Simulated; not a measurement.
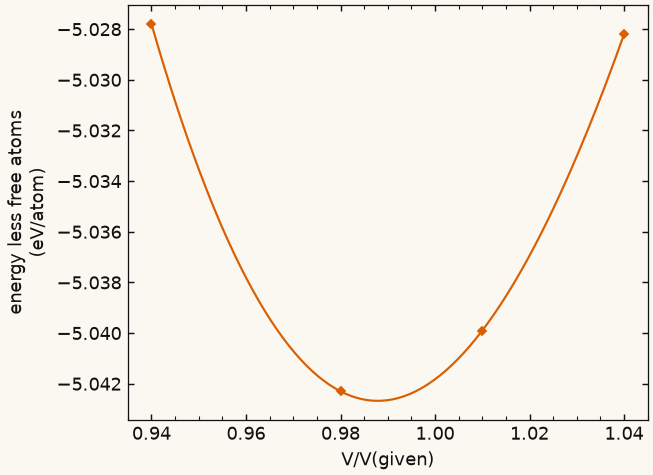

The plot gives the computed energy less free atoms against V/V(given).

Computed with an electronic-structure code: periodic Kohn-Sham DFT of a crystal at fixed atoms, scaled to the stated factor times the given cell; pressure positive in compression, energy less spherical unpolarised free atoms. Level: PBEsol.

Q: For which of these solids was it computed?
A. LiPt, P-6m2 (No. 187), 13.6 Å³/atom
B. C, R-3m (No. 166), 8.7 Å³/atom
C. InTe, Fm-3m (No. 225), 24.0 Å³/atom

A: A, LiPt: energy less free atoms from −5.0423 eV/atom to −5.0278 eV/atom. The others give: InTe, energy less free atoms from −3.4362 eV/atom to −3.1487 eV/atom; C, energy less free atoms from −9.6401 eV/atom to −9.6058 eV/atom, V0 8.777 Å³/atom, B0 281 GPa.

For C, limits of the calculation: small gap, it may come from the mesh; the atomic fractions, and in a volume scan the shape, are frozen while scaling, which makes layered, chain and framework solids too stiff.

For InTe, limits of the calculation: no spin-orbit coupling on heavy atoms; the volumes run don't bracket the minimum of the energy, so any equilibrium value is extrapolated.

For LiPt, limits of the calculation: no spin-orbit coupling on heavy atoms; the atomic fractions, and in a volume scan the shape, are frozen while scaling, which makes layered, chain and framework solids too stiff.

Run times: 20 timed runs behind this (inputs of 2 atoms) took 8.9 to 88 s of wall time each (median 25 s), on one thread of various Arm Neoverse and Intel Xeon processors. Launch command: `dft run input.yaml --threads 1 --pin off --max-ram 3072MiB --backend cpu --events-out ev --progress --plain --runs-dir out`. The hosts were shared, and the program was a development build.
